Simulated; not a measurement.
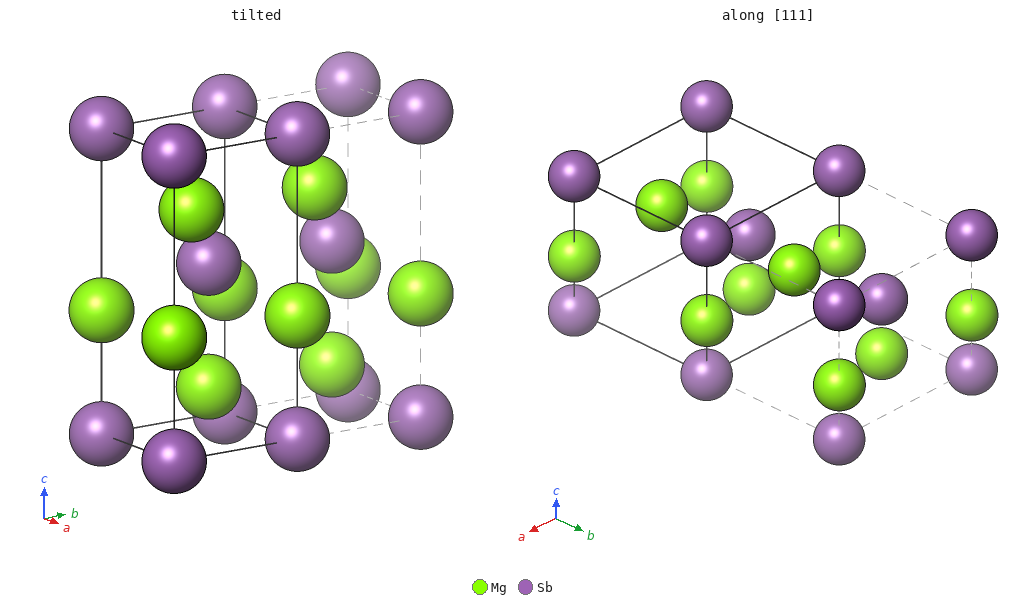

View slightly off an axis and along [111], drawn as a spheres-only model. The picture spans 1×2×1 cells, one unit cell being drawn with solid lines.

Describe the arrangement of the atoms.

This is Mg3Sb2. The cell has 5 atoms, namely 3 Mg, 2 Sb. Sb is linked to seven Mg.

Provenance: a structure based on an entry of the Crystallography Open Database. The cell was then strained or its atoms displaced on purpose. The program was used for an electronic-structure calculation on it.

The HSE06 single point behind this (5 atoms in its input) needed 2.1 min of wall time on 4 threads of Arm Neoverse V1, with a peak memory of 3.7 GiB. The host was shared, so the time is rough. The program was a development build.
